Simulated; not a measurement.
KPb

```cif
data_structure
_symmetry_space_group_name_H-M 'P 1'
_symmetry_Int_Tables_number 1
_cell_length_a 4.2361
_cell_length_b 4.2361
_cell_length_c 4.2361
_cell_angle_alpha 90.000
_cell_angle_beta 90.000
_cell_angle_gamma 90.000
_cell_volume 76.01
loop_
_atom_site_label
_atom_site_type_symbol
_atom_site_fract_x
_atom_site_fract_y
_atom_site_fract_z
_atom_site_occupancy
K1 K 0.50000 0.50000 0.50000 1
Pb1 Pb 0.00000 0.00000 0.00000 1
```

Space group Pm-3m; computed without spin polarisation.

Method: DFT PBE, scalar-relativistic, plane waves, PAW.

Question: What can the converged valence pseudo-density and electron localisation function tell about the bonding?

Answer: K–Pb (3.67 Å): the density is about 0.06 e/Å³ at the midpoint, with its minimum of 0.05 e/Å³ about 1.6 Å from K; the ELF is about 0.15 at the midpoint and 0.05 at its lowest between the atoms (no localised pair shows between them).

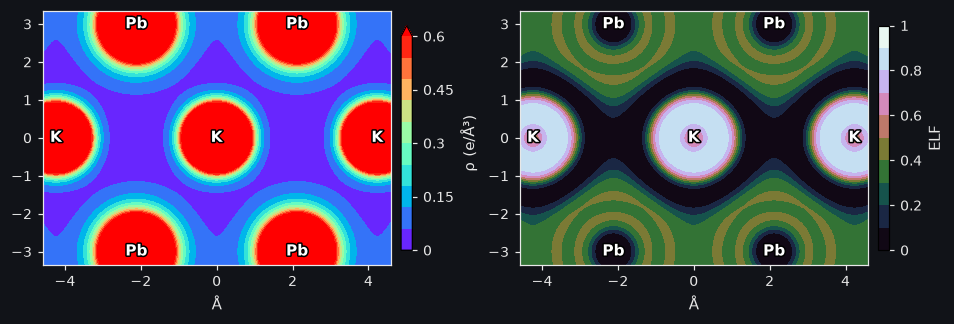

Computed valence pseudo-density and electron localisation function on the (011̄) plane of the conventional cell, in this order. 

Core electrons are frozen (PAW), and the valence fields are smoothed inside the atomic spheres.

Time and hardware: the PBE cell relaxation behind this (2 atoms in its input) took 4.7 s of wall time on 2 threads of Arm Neoverse V2, with a peak memory of 0.39 GiB. The command was `dft run input.yaml --threads 2 --pin off --max-ram 5120MiB --backend cpu --events-out ev --progress --plain --runs-dir out`. The host was shared, and the program was a development build.
